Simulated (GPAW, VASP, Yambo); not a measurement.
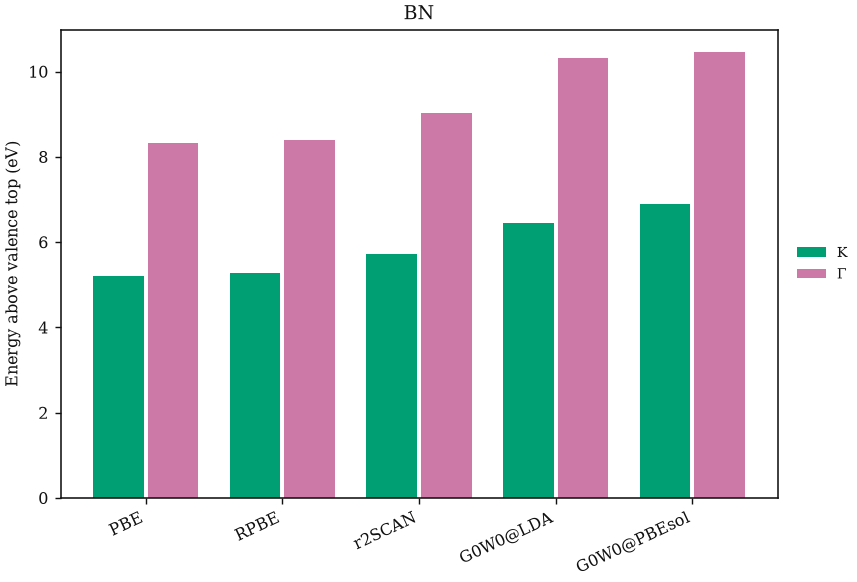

Lowest conduction level at each named k point, counted from the valence-band top at Γ, by several methods on one cell of wurtzite BN, space group P6_3mc (No. 186), 4 atoms in the cell; a = 2.554 Å, c = 4.227 Å (hexagonal axes). All runs are without spin-orbit coupling and carry no moments.

> How do the methods rank at K?

From low to high: PBE 5.20, RPBE 5.28, r2SCAN 5.73, G0W0@LDA 6.46, G0W0@PBEsol 6.89 eV. Too close to rank are PBE against RPBE (different programs, potentials and cutoffs).

> Do the methods agree on which of these conduction levels is lowest?

Yes: all put it at K.

| method | program | K (eV) | Γ (eV) |
| --- | --- | --- | --- |
| PBE | VASP | 5.20 | 8.33 |
| RPBE | GPAW | 5.28 | 8.40 |
| r2SCAN | VASP | 5.73 | 9.02 |
| G0W0@LDA | VASP | 6.46 | 10.31 |
| G0W0@PBEsol | Yambo | 6.89 | 10.46 |

Settings. PBE: VASP PAW PBE potentials, release 64 (N, B), 12×12×6 k mesh, 520 eV cutoff, Fermi-Dirac smearing of 0.05 eV (VASP 6.6.1). RPBE: the program's PAW data sets (release 1.2.1) made for this functional, 12×12×6 k mesh, 800 eV cutoff, Gaussian smearing of 0.1 eV (GPAW 26.7.0). r2SCAN: VASP PAW PBE potentials, release 64 (N_s, B_s), 12×12×7 k mesh, 900 eV cutoff, Gaussian smearing of 0.02 eV (VASP 6.6.1). G0W0@LDA: LDA, VASP PAW LDA potentials, release 64 (N_GW, B_GW), 6×6×3 k mesh, 500 eV cutoff, Gaussian smearing of 0.01 eV (VASP 6.6.1), G0W0 with cutoff of the response function 100 eV, frequency points 64, empty bands 31 and GW iterations 1. G0W0@PBEsol: PBEsol, PseudoDojo 0.4.1 SR PBEsol standard, 6×6×4 k mesh, 1143 eV cutoff, fixed occupations (Yambo), G0W0 with frequency dependence of W plasmon pole, bands in the response 108, bands in the self-energy 108, cutoff of the response matrix 18 Ry and cutoff of exchange and Vxc 84 Ry.

These are five of the 16 methods that were run on this cell. The runs come from different programs and meshes, which adds differences of its own. The usual form of BN is layered hexagonal. LDA, GGA and most meta-GGA functionals understate gaps. G0W0@LDA and G0W0@PBEsol: the k mesh is coarse, so the values aren't converged. r2SCAN: the PAW data sets were made with another functional. G0W0@LDA: bands, screening cutoff and mesh are small and nothing is extrapolated, so the quasiparticle values aren't converged. The GW runs differ in bands or cutoffs. The GW values are at finite bands, cutoffs and mesh, short of the basis limit.

Cost (inputs of 4 atoms, wall time): RPBE single point in GPAW, 47 s on one thread. The hosts were shared with other jobs, which can slow a run.
